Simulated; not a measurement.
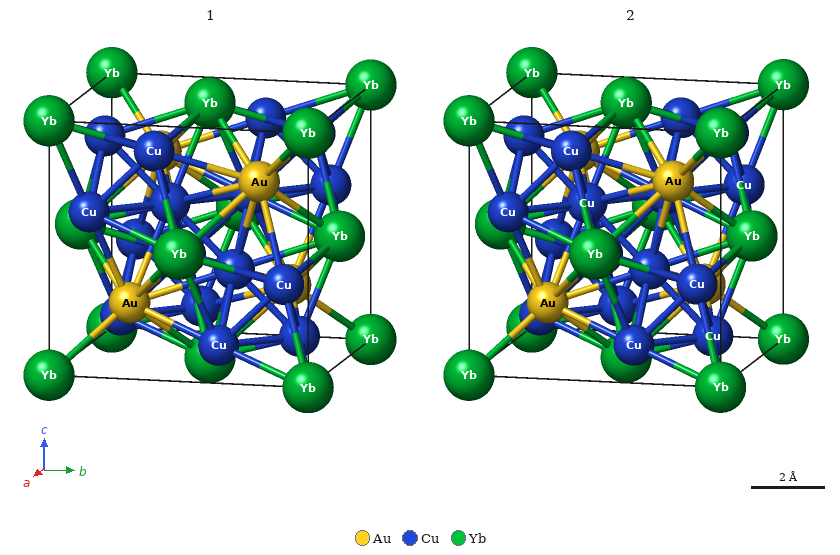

Two geometries of crystalline YbCu₄Au (built on the YbCu4Au-type type): one is the relaxed structure, the other was perturbed away from it. The picture is a ball-and-stick view of the conventional cell (4 times the calculation's cell), seen slightly off an axis. Lengths and directions refer to the drawn axes.

Computed with DFT PBE, scalar-relativistic, plane waves, PAW. (plane-wave cutoff 420 eV; k-point mesh 8 × 8 × 8; occupations gaussian; smearing width 0.05 eV; no spin polarisation)

**Which is the distorted one, and what does the distortion cost?**

Structure 1 is the perturbed one. The cell is strained by +3.0 % along b and none across it (volume +3.0 %), the atoms keeping their fractional coordinates. No relaxation follows. Some distances before and after: Cu–Yb 2.962 → 2.970 to 3.035 Å, Au–Cu 2.959 → 2.967 to 3.032 Å, Cu–Cu 2.537 → 2.537 to 2.575 Å, Cu–Cu 2.512 → 2.512 to 2.550 Å. The space group (tolerance 0.01 Å) goes from F-43m (No. 216) to I-4m2 (No. 119). The energy rises by 6.0 meV per atom. The pressure goes from 0.0 to −2.8 GPa. The principal stresses (compression positive) are −4.1 GPa along b and −2.1 GPa across it. The largest forces, 0.06 eV/Å, act on 4 Cu atoms of the calculation's cell. It is metallic before and after.

Limits of the set-up: 4f states are treated without a Hubbard U.

Wall times with 6 atoms in the input: PBE single point, 15 s; PBE cell relaxation, 37 s. They ran on 4 threads of Arm Neoverse V2. Launch command: `dft run input.yaml --threads 4 --pin off --max-ram 7168MiB --backend cpu --events-out ev --progress --plain --runs-dir out`. This isn't a like-for-like benchmark. The hosts were shared, and the program was a development build.
